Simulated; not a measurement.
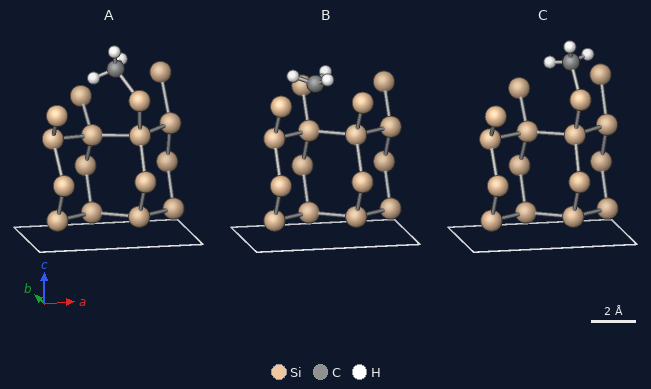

3 geometries from one constrained relaxation of a slab of composition Si16H3C (cut from the Fd-3m phase), in shuffled order. The picture is a ball-and-stick view of the cell of the calculation, outlined in the plane, without the vacuum (origin shifted), seen slightly off an axis.

Case: CH3 put at a hollow Si-Si-Si site. The slab is the (1 1 0) face of Si with CH3 on it. 8 atoms are held fixed.

Method: DFT PBE+D3(BJ), scalar-relativistic, plane waves, PAW. Set-up: plane-wave cutoff 420 eV; k-point mesh 4 × 6 × 1; occupations gaussian; smearing width 0.05 eV; collinear spin; dipole correction; atoms relaxed in a fixed cell; force threshold 0.03 eV/Å; at most 70 steps.

### Put them in the order of the run, from the start to the converged end.

B, A, C. They are steps 0, 9, 20, at +5.043 eV per cell of the calculation, +0.297 eV per cell of the calculation relative to the last. Over 20 geometry steps the energy falls by 5.043 eV per cell of the calculation. Largest force component left free by the constraints: 1.7 eV/Å at the start, 0.0083 eV/Å at the end. The largest move is that of an H atom, 2.24 Å at 68° to the normal (+c side). Largest moves by element: H 2.24 Å, C 2.04 Å, Si 0.52 Å. The cell doesn't change. Near-neighbour distances that change, for instance: C–Si 2.462 → 4.576 Å, H–Si 1.926 → 2.493 Å, C–Si 2.462 → 1.895 Å, Si–Si 2.293 → 2.379 Å. New near contacts form, among them: C–Si (2.46 → 1.89 Å). Bond angles that change, for instance: Si–Si–Si 109.9° → 84.7°, Si–Si–Si 109.9° → 131.3°, Si–Si–Si 106.2° → 121.4°. The program noted that the starting moments weren't kept. The run may lie on a higher electronic state than the lowest, so the end point isn't shown to be the ground-state structure.

Limits of the set-up: the periodic images lie only 5.4 Å apart, so the values are limited by the cell's size.

Time and hardware: a run of the PBE+D3(BJ) relaxation behind this (20 atoms in its input) took 38 min of wall time on 4 threads of Arm Neoverse V2, with a peak memory of 2.5 GiB. Launch command: `dft run input.yaml --threads 4 --pin off --max-ram 10240MiB --backend cpu --events-out ev --progress --plain --runs-dir out`. The host was shared, so the time is rough. The program was a development build.
